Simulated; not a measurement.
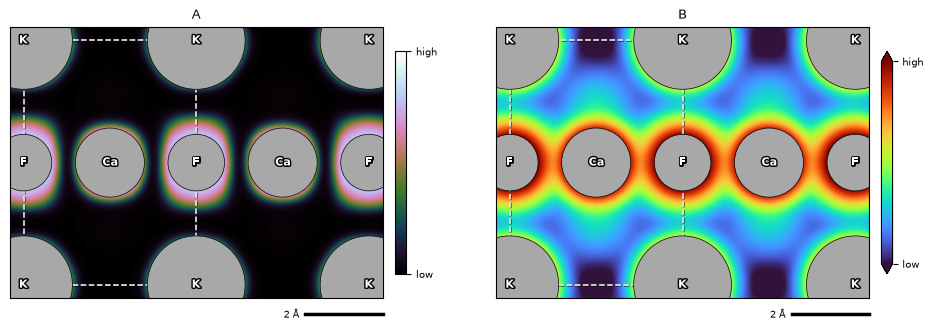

KCaF$_{3}$: 2 fields on the (101) plane of the conventional cell, with unlabelled colour scales. Grey discs cover the atomic cores.

Space group Pm-3m; a cell that goes back to a database of computed crystals (as listed there, or changed since), not necessarily the ambient phase.

These are results of DFT PBE, scalar-relativistic, plane waves, PAW, not measurements.

```
K Ca F
1.0
     4.47803    0.00000    0.00000
     0.00000    4.47803    0.00000
     0.00000    0.00000    4.47803
K Ca F
1 1 3
Direct
  0.50000 0.50000 0.50000
  0.00000 0.00000 0.00000
  0.00000 0.50000 0.00000
  0.00000 0.00000 0.50000
  0.50000 0.00000 0.00000
```

The panels show electron localisation function and valence pseudo-density in some order. Assign them.

Answer. Panel A: electron localisation function. Panel B: valence pseudo-density. From the grid: Ca–F (2.24 Å): the density is about 0.31 e/Å³ at the midpoint; the ELF peaks at about 0.85 in the valence shell of F, 0.6 Å from its nucleus, and drops to about 0.05 between the two atoms (a closed-shell, largely ionic contact). K–F (3.17 Å): the density is about 0.04 e/Å³ at the midpoint; the ELF is about 0 at the midpoint: a largely ionic contact.

Time and hardware: the PBE cell relaxation behind this (5 atoms in its input) took 1.5 s of wall time on 8 threads of Arm Neoverse V1, with a peak memory of 0.43 GiB. Launch command: `dft run input.yaml --threads 8 --pin off --max-ram 14336MiB --backend cpu --events-out ev --progress --plain --runs-dir out`. The host was shared, so the time is rough. The program was a development build.
